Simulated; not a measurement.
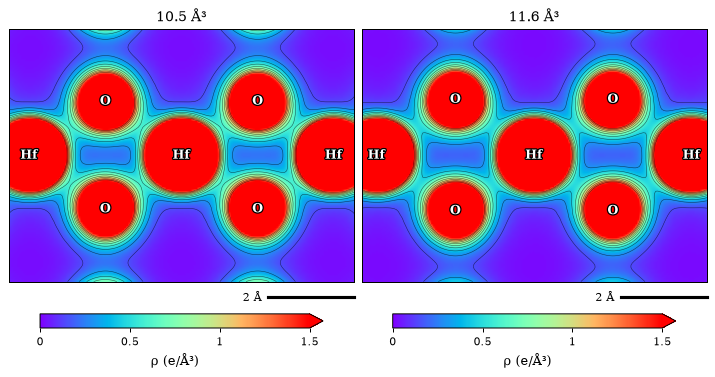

HfO2. The valence electron density of cells scaled evenly to different volumes (given per atom above each panel), on the (11̄0) plane of each (indices in the axes of the cell below), at one length scale and on one colour scale.

Level of theory: Kohn-Sham DFT of a periodic cell, LDA, built-in PAW.

In a PAW calculation such maps are meaningful between the atoms, not at the nuclei.

The largest cell:

```yaml
crystal:
  lattice:
    - [0.00000, 2.59116, 2.59116]
    - [2.59116, 0.00000, 2.59116]
    - [2.59116, 2.59116, 0.00000]
  atoms:
    - { symbol: Hf, position: [0.00000, 0.00000, 0.00000] }
    - { symbol: O, position: [0.75000, 0.75000, 0.75000] }
    - { symbol: O, position: [0.25000, 0.25000, 0.25000] }
```

| volume (Å³/atom) | Hf–O contact in the plane (Å) | ρ at its midpoint (e/Å³) | pressure (GPa) | gap on the mesh (eV) | 
| --- | --- | --- | --- | --- |
| 10.48 | 2.170 | 0.619 | −1.6 | 3.77 | 
| 11.15 | 2.215 | ? | ? | ? | 
| 11.60 | 2.244 | 0.514 | −24.1 | 3.52 | 

**What values belong in the row with question marks?**

Over the known rows ln ρ falls by 2.51 per Å of Hf–O distance (the line through the two), which gives 0.553 e/Å³ at 2.215 Å; the calculation gives 0.553 e/Å³. For the pressure, a straight line in volume between the neighbouring rows gives −15.1 GPa; the calculation gives −16.5, lower because pressure rises ever faster on compression. For the gap on the mesh, a straight line in volume between the neighbouring rows gives 3.62 eV; the calculation gives 3.61.

Wall times with 3 atoms in the input: LDA single point (2 runs), 1.2 to 1.3 s each; LDA band structure, 3 s. They ran on 2 threads of AMD EPYC 7R43 (Zen 3). Launch command: `dft run input.yaml --threads 2 --pin off --max-ram 5632MiB --backend cpu --events-out ev --progress --plain --runs-dir out`. This isn't a like-for-like benchmark. The hosts were shared with other jobs. The program was a development build.
